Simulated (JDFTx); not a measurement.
## A series of single points on MnO

System: MnO (Fm-3m, 2 atoms in the cell).
Method: Kohn-Sham DFT of a periodic cell, LDA, PseudoDojo-SR-LDA-0.4.1-standard, spin-polarised (JDFTx 1.7.0 (patched build)).

The 7 runs differ only in the geometry, by an even scaling of the cell at fixed fractional positions. The structure derives from a Materials Project entry.

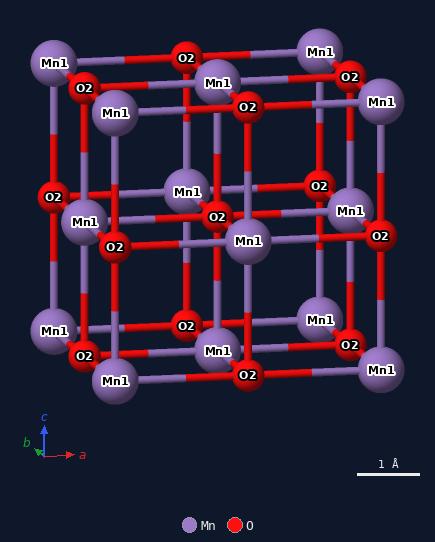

Figure 1. The structure of run 4 (ball-and-stick view of the cell 4 times as large as that of the calculation, set on its symmetry axes, seen slightly off an axis; atoms are numbered from 1 in the order of the input).

**Input of run 4**
```
lattice \
    0.0000000000     2.2239077028     2.2239077028 \
    2.2239077028     0.0000000000     2.2239077028 \
    2.2239077028     2.2239077028     0.0000000000
latt-scale 1.889726124626 1.889726124626 1.889726124626
coords-type Lattice
ion Mn     0.0000000000     0.0000000000     0.0000000000 1
ion O      0.5000000000     0.5000000000     0.5000000000 1

ion-species pseudo/Mn.upf
ion-species pseudo/O.upf
elec-cutoff 48 384
elec-ex-corr lda-PW
kpoint-folding 10 10 10
elec-smearing Fermi 0.0018374661
elec-n-bands 19
spintype z-spin
initial-magnetic-moments Mn 4
elec-initial-magnetization 4 no
electronic-SCF nIterations 100 energyDiffThreshold 1e-09
electronic-minimize nIterations 30 energyDiffThreshold 1e-7
forces-output-coords Cartesian

dump-name run.$VAR
dump End Ecomponents EigStats BandEigs Kpoints Forces Stress
```

Command:
```bash
jdftx -c 1 -i MnO.in -o MnO.out
```

Lattice vectors (Å) and fractional positions of run 4:
```
   0.000000    2.223908    2.223908
   2.223908    0.000000    2.223908
   2.223908    2.223908    0.000000
Mn  0.000000  0.000000  0.000000
O   0.500000  0.500000  0.500000
```

Run 6 differs from it as follows:
```diff
-    0.0000000000     2.2239077028     2.2239077028 \
-    2.2239077028     0.0000000000     2.2239077028 \
-    2.2239077028     2.2239077028     0.0000000000
+    0.0000000000     2.2531730023     2.2531730023 \
+    2.2531730023     0.0000000000     2.2531730023 \
+    2.2531730023     2.2531730023     0.0000000000
```

**Results, with one run withheld**

```csv
run,volume per atom (Å³),"free energy per atom, from the lowest run given (meV)",pressure (GPa)
1,10.339,0.00,−11.58
2,10.559,16.89,−13.10
3,10.779,35.90,−14.62
4,10.999,56.92,−16.01
5,11.219,79.56,−16.97
6,11.439,?,?
7,11.659,129.58,−19.73
```

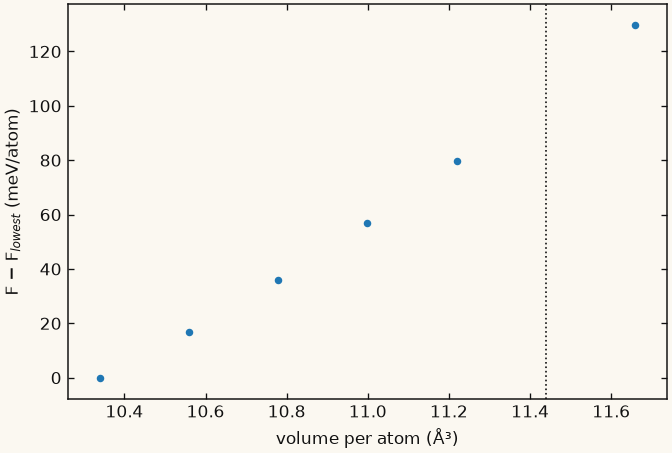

Figure 2. Free energy per atom of the runs given; the dotted line marks run 6.

Estimate the energy of run 6 from the others.

A cubic polynomial in V^(−2/3) (the Birch–Murnaghan form), fitted to the 6 runs given, misses them by at most 0.04 meV per atom. With x = V^(−2/3) − 0.20327 Å⁻², it reads F = 48.338 − 7742.7 x + 1.6925e+05 x² − 2.7696e+05 x³ (meV per atom). At run 6 it gives 103.87 meV per atom, and the run itself gives 103.59. The slope of the fit gives a pressure −dF/dV of −18.22 GPa there, and the run prints −18.18 GPa. The fit has no minimum inside this range.

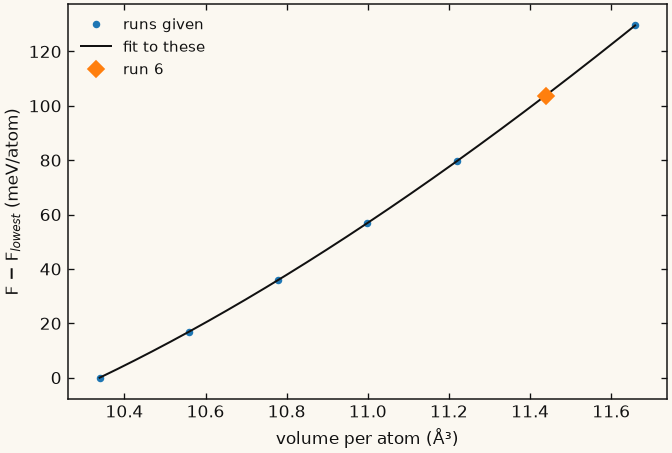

Figure 3. The fit and the withheld run.

**Some lines of the output (run 6)**
```
[...]
unit cell volume = 154.387
     Etot =     -119.9800188191646271
        F =     -119.9803174081388306
	HOMO-LUMO gap: +0.000693
	Optical gap  : +0.020220 at state 11 ( [ +0.000000 +0.100000 -0.400000 ] spin 1 )
```

Run times: 7 timed runs behind this (LDA equation of state; inputs of 2 atoms) took 81 to 99 s of wall time each (median 88 s), on one thread of AMD EPYC 9R45 (Zen 5). The hosts were shared with other jobs, which can slow a run.
